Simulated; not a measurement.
The calculation's input:

```
crystal:
  lattice:
    - [6.5580811082, -1.0e-10, 0.0]
    - [-3.2790405542, -5.6794648398, 0.0]
    - [0.0, 0.0, -12.7928245273]
  atoms:
    - { symbol: Re, position: [0.1664615232, 0.3320588047, 0.7500029878], spin: 3.0 }
    - { symbol: W, position: [0.668972076, 0.3372261535, 0.7500278906] }
    - { symbol: W, position: [0.1616461748, 0.8300602076, 0.7500185992] }
    - { symbol: W, position: [0.6691173719, 0.8300842234, 0.7500224587] }
    - { symbol: W, position: [0.832916905, 0.1656118591, 0.2500560452] }
    - { symbol: W, position: [0.333403202, 0.1655531815, 0.250068481] }
    - { symbol: W, position: [0.8332877186, 0.6658374105, 0.2500379879] }
    - { symbol: W, position: [0.3333823215, 0.6661416302, 0.2500559021] }
    - { symbol: Se, position: [0.834154196, 0.1662201706, 0.6188253427] }
    - { symbol: Se, position: [0.3328024176, 0.1661955558, 0.6187888654] }
    - { symbol: Se, position: [0.8331235456, 0.6656639299, 0.6165182831] }
    - { symbol: Se, position: [0.3326717538, 0.6646398785, 0.6189233024] }
    - { symbol: Se, position: [0.1666085657, 0.3324261589, 0.1184718006] }
    - { symbol: Se, position: [0.6664965791, 0.3322854676, 0.1181299868] }
    - { symbol: Se, position: [0.1667800458, 0.8325779651, 0.1181012951] }
    - { symbol: Se, position: [0.666481206, 0.8325626811, 0.1181168878] }
    - { symbol: Se, position: [0.8342905201, 0.1662808709, 0.8812240013] }
    - { symbol: Se, position: [0.3327968735, 0.1662178674, 0.8812421611] }
    - { symbol: Se, position: [0.8331979564, 0.6656770141, 0.8835215397] }
    - { symbol: Se, position: [0.3326579732, 0.6645580558, 0.8811054476] }
    - { symbol: Se, position: [0.1665944166, 0.3324472741, 0.3816543322] }
    - { symbol: Se, position: [0.6665251366, 0.3323173678, 0.3819835394] }
    - { symbol: Se, position: [0.1667261202, 0.8325295943, 0.3820089908] }
    - { symbol: Se, position: [0.6664925092, 0.8325575449, 0.3819704905] }
  host:
    lattice:
      - [3.2790405541, 0.0, 0.0]
      - [-1.639520277, 2.8397324199, 0.0]
      - [0.0, 0.0, 12.7928245273]
    atoms:
      - { symbol: W, position: [0.6666666667, 0.3333333333, 0.2500158825] }
      - { symbol: W, position: [0.3333333333, 0.6666666667, 0.7499841175] }
      - { symbol: Se, position: [0.3333333333, 0.6666666667, 0.3816757888] }
      - { symbol: Se, position: [0.6666666667, 0.3333333333, 0.8816435852] }
      - { symbol: Se, position: [0.3333333333, 0.6666666667, 0.1183564148] }
      - { symbol: Se, position: [0.6666666667, 0.3333333333, 0.6183242112] }
basis:
  ecutwfc: 420
  xc_grid: 2
kpoints:
  mp_grid: { grid: [3, 3, 2], shift: [0.0, 0.0, 0.5] }
hamiltonian:
  xc: pbe
  dispersion: d3bj
scf:
  occupations: { method: gaussian, width: 0.01 }
output:
  forces: true
  stress: false
  eigenvalues: true
  populations: true
  charged_corrections:
    defect_position: [0.16666667, 0.33333333, 0.74998412]
    epsilon: [[15.759, 0.0, 0.0], [0.0, 15.759, 0.0], [0.0, 0.0, 8.2223]]
  write_density: true
  write_potential: true
  elf: true
  volumetric_format: npy
magnetization:
  spin_polarized: true
relax:
  adjacent_minimum: "off"
  f_tol: 0.025
  max_steps: 45
```

Run with:

```sh
dft run input.yaml --threads 4 --pin off --max-ram 10240MiB --backend cpu --events-out ev --progress --plain --runs-dir out
```

The program warned that a starting moment wasn't kept; spin-polarised, but the moments vanished.

Theory: DFT PBE+D3(BJ), scalar-relativistic, plane waves, PAW.

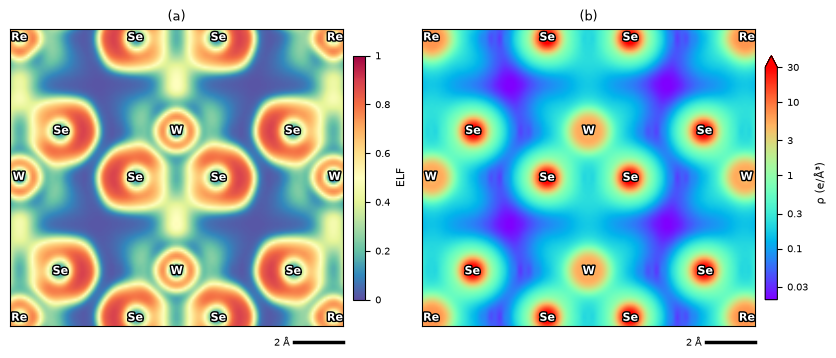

ReW$_{7}$Se$_{16}$ (cell with a defect). (a) ELF; (b) valence electron density on the (110) plane of the calculation cell.

In a PAW calculation such maps are meaningful between the atoms, not at the nuclei.

**Read the bonding off the picture.**

The plane passes through Re, W and Se nuclei.
Re–Se (2.53 Å): the density is about 0.56 e/Å³ at the midpoint; the ELF is about 0.50 at the midpoint.
W–Se (2.53 Å): ρ at the midpoint is about 0.55 e/Å³; the ELF is about 0.50 at the midpoint.
Between the atoms the lowest density in this plane is 0.02 e/Å³.
The features right at Re and W lie inside the PAW spheres, where the map follows smoothed inner orbitals and isn't to be read closely.

The PBE+D3(BJ) relaxation behind this (24 atoms in its input) took 2.7 min of wall time on 4 threads of Intel Xeon 6975P-C (Granite Rapids), with a peak memory of 3.1 GiB. The machine was shared, and the program was a development build.
